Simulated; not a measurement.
## Two runs on TaF3

System: TaF3 (4 atoms in the cell).
Method of run 1: DFT with r2SCAN, PAW plane waves, no spin polarisation.

The structure derives from an entry of the Crystallography Open Database. Text and figures count atoms from 1; the logs count them from 0 in places.

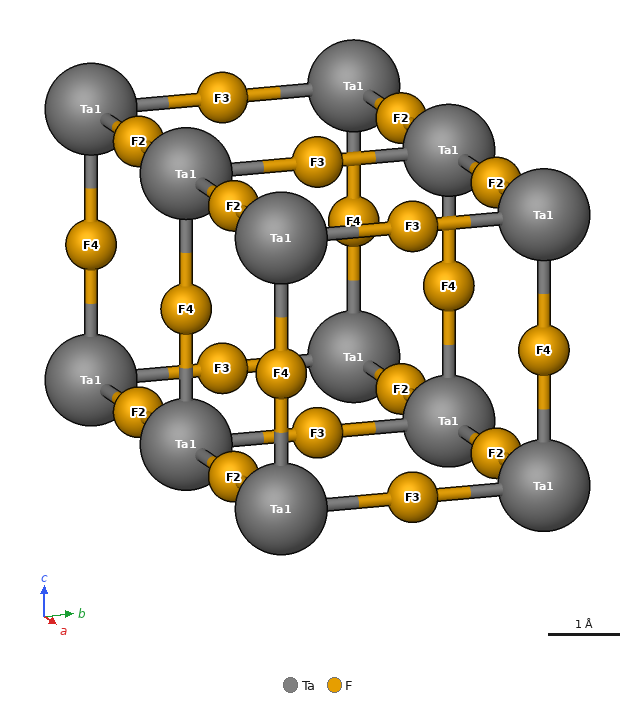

The input geometry (ball-and-stick view of the cell of the calculation, repeated 2 × 1 × 1, seen slightly off an axis; atoms are numbered from 1 in the order of the input). Near neighbours in the crystal (not all of them lie inside the picture): Ta has 6 F at 1.98 Å; F has 2 Ta at 1.98 Å.

### The input, run 1
```yaml
crystal:
  lattice:
    - [3.964994, 0.0, 0.0]
    - [0.0, 3.964994, 0.0]
    - [0.0, 0.0, 3.964994]
  atoms:
    - { symbol: Ta, position: [0.0, 0.0, 0.0] }
    - { symbol: F, position: [0.5, 0.0, 0.0] }
    - { symbol: F, position: [0.0, 0.5, 0.0] }
    - { symbol: F, position: [0.0, 0.0, 0.5] }
  symmetry: { tolerance: 0.0003 }
kpoints:
  mp_grid: { grid: [5, 5, 5], shift: [0, 0, 0] }
magnetization:
  spin_polarized: false
scf:
  occupations: { method: fermi_dirac }
hamiltonian:
  pseudopotentials: { kind: paw }
  xc: r2scan
basis:
  ecutwfc: 500
output:
  forces: true
  stress: true
  eigenvalues: true
  write_density: true
  write_potential: true
  elf: true
  volumetric_format: npy
relax:
  max_steps: 40
  cell: {}
```

Launched with:
```bash
dft run input.yaml --threads 1 --pin off --max-ram 2560MiB --backend cpu --events-out ev --progress --plain --runs-dir out
```

Hardware: 1 thread of an x86-64 CPU, shared host.

### Output, shortened to warnings, some set-up lines, iterations and results (run 1)
```
Basis set: ecut = 500 eV, 1575 PW (Γ), exchange–correlation on 120×120×120 points (64 copies of the dense FFT grid, shifted against one another)
Symmetry: 48 space group operations
k-points: 10 of 125
Initial density: superposition of atomic densities (neutral atoms: chi_scale 0, normalization atom), corrected by the library's trained network
[...]
SCF iter   1: F=—  HF=-12374.910986 eV  |F-HF|=—  |Δ(HF+E_count)|=         —  Δρ=7.09e-3  dr2=2.10e-2  dr2_τ=1.61e-1  ethr=1.77e-3  ⟨swp⟩=5.1  Hψ=981  notcnv=0
SCF iter   2: F=—  HF=-12375.015259 eV  |F-HF|=—  |Δ(HF+E_count)|=   1.04e-1  Δρ=2.19e-3  dr2=1.04e-3  dr2_τ=3.35e-4  ethr=6.18e-5  ⟨swp⟩=2.0  Hψ=490  notcnv=0
SCF iter   3: F=—  HF=-12375.015809 eV  |F-HF|=—  |Δ(HF+E_count)|=   5.50e-4  Δρ=1.09e-3  dr2=4.24e-4  dr2_τ=2.84e-5  ethr=3.05e-6  ⟨swp⟩=2.0  Hψ=373  notcnv=0
SCF iter   4: F=—  HF=-12375.015680 eV  |F-HF|=—  |Δ(HF+E_count)|=   1.28e-4  Δρ=2.07e-4  dr2=1.62e-5  dr2_τ=3.56e-6  ethr=1.25e-6  ⟨swp⟩=2.0  Hψ=326  notcnv=0
SCF iter   5: F=—  HF=-12375.015680 eV  |F-HF|=—  |Δ(HF+E_count)|=   4.86e-7  Δρ=4.73e-5  dr2=2.03e-6  dr2_τ=4.09e-8  ethr=4.76e-8  ⟨swp⟩=2.4  Hψ=382  notcnv=0
[... 43 lines ...]
SCF iter   3: F=—  HF=-12375.248976 eV  |F-HF|=—  |Δ(HF+E_count)|=  5.71e-10  Δρ=9.50e-7  dr2=7.47e-10  dr2_τ=3.75e-11  ethr=1.09e-11  ⟨swp⟩=2.0  Hψ=300  notcnv=0
SCF iter   4: F=—  HF=-12375.248976 eV  |F-HF|=—  |Δ(HF+E_count)|=  9.82e-11  Δρ=2.34e-7  dr2=4.14e-11  dr2_τ=1.11e-12  ethr=2.20e-12  ⟨swp⟩=2.4  Hψ=366  notcnv=0
SCF iter   5: F=-12375.248976 eV  HF=-12375.248976 eV  |F-HF|=7.28e-12  |Δ(HF+E_count)|=  7.28e-12  Δρ=3.15e-8  dr2=7.10e-13  dr2_τ=1.88e-14  ethr=1.00e-12  ⟨swp⟩=6.0  Hψ=974 …
SCF 7 converged in 5 iterations: F = -12375.248976 eV  dr2 = 7.10e-13
relax step   7: F+E_penalty+E_count = -12375.24897644 eV  Δ(F+E_penalty+E_count) = -2.290e-9 eV  max|allowed force component| = 3.821e-30 eV/Å  Δτ_max = 0.0000 Å  P = +0.000 …
basis re-selected at this cell: Δ(F+E_penalty+E_count) = -2.290e-9 eV, ΔP = +0.000 GPa vs the last step (what re-selecting the basis moved, of the pressure what is left beyond the Pulay correction that the steps carried, after the strain that the cell walked since its last selection, with what the …
SCF converged after 5 iterations
Free energy (F): -12375.248976 eV
Harris-Foulkes:  -12375.248976 eV  (|F-HF|=7.28e-12)
Internal energy: -12375.147253 eV  (E = F + TS)
E sigma→0 (E₀):  -12375.198114 eV
Entropy (-TS):   -0.101724 eV (-25.431 meV/atom)
Fermi energy:    8.031591 eV
--- Per-component energies (eV) ---
  E_band       = -450.377481
  E_kinetic    = 993.816413
  E_local      = -3496.823275  (includes V_loc(G=0)·N_el)
  E_nonlocal   = 233.110975
  E_hartree    = 1339.324368
  E_xc         = -439.799818
  E_vxc        = -566.700478  (∫ρ·V_xc dr)
  E_paw        = -9032.564307  (= ΣΔE_a)
  E_vpaw       = -328.816873  (= ΣTr[D̂ρ^β])
  E_aug_tail   = 0.003205  (compensation charges beyond the density's cutoff)
  E_vtau       = 36.383858  (kinetic-family band-sum trace: ∫τ·v_τ [+ j·A + Jᵃ·Aᵃ] dr)
  E_ewald      = -1971.364357
  E_core_change = -0.850455  (= ΣΔE_core)
  E_smearing   = -0.101724  (= −TS)
  E_closure    = -0.000000  (closes the sum)
  Σ components = -12375.248976   (vs F -12375.248976, Δ=0.00e0)
--- Forces (eV/Å), atoms counted from 1 ---
  atom   1  Ta    -0.00000000     0.00000000    -0.00000000
  atom   2  F      0.00000000     0.00000000     0.00000000
  atom   3  F      0.00000000     0.00000000    -0.00000000
  atom   4  F      0.00000000     0.00000000    -0.00000000
  max |Σ_I F_I| component: 1.06e-29 eV/Å
--- Stress (GPa, compression-positive) ---
        0.000013      -0.000000      -0.000000
       -0.000000       0.000013       0.000000
       -0.000000       0.000000       0.000013
  P = ⅓ Tr σ = 0.0000 GPa (0.000 kbar)
--- Relaxed structure (5 steps of the walk, 5 accepted, 2 SCFs on fresh bases) ---
  F+E_penalty+E_count = -12375.24897644 eV   max|allowed force component| = 3.821e-30 eV/Å   (the final SCF, on the basis selected at the relaxed cell)
  cell:  # Å, volume = 68.4829 Å³
    - [4.09129407239961, -6.419766481290785e-35, 5.1358131850326295e-34]
    - [5.7777898331617076e-34, 4.09129407239961, 0.0]
    - [5.135813185032629e-34, 0.0, 4.09129407239961]
  atoms:
[...]
```

The input of run 2 differs as follows (lines with − go, lines with + come):
```diff
-  occupations: { method: fermi_dirac }
+  occupations: { method: cold, width: 0.025 }
+  convergence: { dr2_threshold: 1.0e-09 }
```

Predict how the results change.

The energy of run 2 (smearing taken to zero) is 1.5 meV per atom higher, which comes mainly from the change of smearing; a solver setting shouldn't move a converged energy. The volume per atom goes from 17.12 to 17.10 Å³. The SCF takes 53 iterations over all geometry steps against 39.

### Output, shortened to warnings, some set-up lines, iterations and results (run 2)
```
Warning: relax.cell: scf.convergence.dr2_threshold = 1e-9 eV is looser than the 4e-10 eV advised for a relaxation that steers and ends on the stress (1e-10 eV for each atom of the cell: 4). What an SCF threshold leaves in a stress goes as its square root, and in the free energy as the threshold itself, and one threshold admits the most on a small cell: of the crystals measured, under no hybrid …
WARN: The input density's exchange-correlation potential varies sharply where the density is thin. Do not read a vacuum level from v_tot or v_xc, or from such a field of the output density. On a cell that repeats whose density bears no net charge and no dipole along the vacuum's axis use v_es (v_loc + v_h of the components); under efield.dipole_correction with no amplitude use v_es + v_field, …
Basis set: ecut = 500 eV, 1575 PW (Γ), exchange–correlation on 120×120×120 points (64 copies of the dense FFT grid, shifted against one another)
Symmetry: 48 space group operations
k-points: 10 of 125
Initial density: superposition of atomic densities (neutral atoms: chi_scale 0, normalization atom), corrected by the library's trained network
[...]
SCF iter   1: F=—  HF=-12374.861551 eV  |F-HF|=—  |Δ(HF+E_count)|=         —  Δρ=6.99e-3  dr2=2.04e-2  dr2_τ=1.61e-1  ethr=1.77e-3  ⟨swp⟩=6.0  Hψ=1015  notcnv=0
SCF iter   2: F=—  HF=-12374.964959 eV  |F-HF|=—  |Δ(HF+E_count)|=   1.03e-1  S|Δr|=    0.00e0  Δρ=1.99e-3  dr2=1.93e-3  dr2_τ=2.79e-4  ethr=5.99e-5  ⟨swp⟩=3.0  Hψ=503  …
SCF iter   3: F=—  HF=-12374.965944 eV  |F-HF|=—  |Δ(HF+E_count)|=   9.85e-4  S|Δr|=    0.00e0  Δρ=9.96e-4  dr2=4.30e-4  dr2_τ=3.03e-5  ethr=5.67e-6  ⟨swp⟩=2.6  Hψ=365  …
SCF iter   4: F=—  HF=-12374.965964 eV  |F-HF|=—  |Δ(HF+E_count)|=   2.05e-5  S|Δr|=    0.00e0  Δρ=4.69e-4  dr2=1.50e-4  dr2_τ=5.90e-6  ethr=1.27e-6  ⟨swp⟩=2.0  Hψ=338  …
SCF iter   5: F=—  HF=-12374.965970 eV  |F-HF|=—  |Δ(HF+E_count)|=   5.20e-6  S|Δr|=    0.00e0  Δρ=3.72e-4  dr2=1.01e-4  dr2_τ=1.90e-6  ethr=4.42e-7  ⟨swp⟩=2.8  Hψ=375  …
[... 57 lines ...]
SCF iter   1: F=—  HF=-12375.192512 eV  |F-HF|=—  |Δ(HF+E_count)|=         —  Δρ=4.86e-6  dr2=1.77e-9  dr2_τ=6.24e-9  ethr=1.08e-8  ⟨swp⟩=3.5  Hψ=1636  notcnv=0
SCF iter   2: F=—  HF=-12375.192509 eV  |F-HF|=—  |Δ(HF+E_count)|=   3.04e-6  S|Δr|=    0.00e0  Δρ=1.24e-6  dr2=3.87e-10  dr2_τ=3.82e-11  ethr=2.94e-12  ⟨swp⟩=6.2  Hψ=1346  …
SCF iter   3: F=-12375.192509 eV  HF=-12375.192509 eV  |F-HF|=1.27e-11  |Δ(HF+E_count)|=  1.29e-10  S|Δr|=    0.00e0  Δρ=3.03e-7  dr2=2.92e-11  dr2_τ=6.78e-12  ethr=1.14e-12  …
SCF 7 converged in 3 iterations: F = -12375.192509 eV  dr2 = 2.92e-11
relax step   7: F+E_penalty+E_count = -12375.19250862 eV  Δ(F+E_penalty+E_count) = +5.245e-5 eV  max|allowed force component| = 1.972e-30 eV/Å  Δτ_max = 0.0000 Å  P = +0.000 …
basis re-selected at this cell: Δ(F+E_penalty+E_count) = +5.245e-5 eV, ΔP = +0.001 GPa vs the last step (what re-selecting the basis moved, of the pressure what is left beyond the Pulay correction that the steps carried, after the strain that the cell walked since its last selection, with what the …
[...]
```

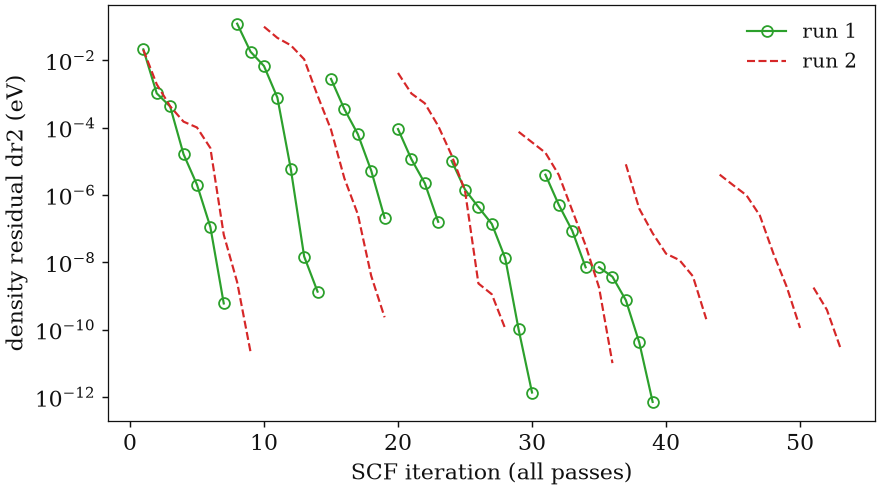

Convergence of the two runs: density residual dr2 against the SCF iteration. A break in a curve parts two SCF passes. Run 1 takes 39 iterations in all, and run 2 takes 53.

### The two runs side by side

| quantity | run 1 | run 2 |
| --- | --- | --- |
| outcome | converged | converged |
| free energy per atom (eV) | −3093.8122 | −3093.7981 |
| energy per atom, smearing taken to zero (eV) | −3093.7995 | −3093.7981 |
| pressure (GPa) | 0.00 | 0.00 |
| volume per atom (Å³) | 17.12 | 17.10 |
| largest force (eV/Å) | 0.000 | 0.000 |
| SCF iterations | 39 | 53 |
| irreducible k-points | 10 | 10 |
| wall time (shared host) | 10 s | 13 s |

For both runs: Spin–orbit coupling is left out, which matters for Ta. For run 2: Warnings: the SCF threshold is looser than advised for the printed stress; the exchange-correlation potential is rough where the density is thin.
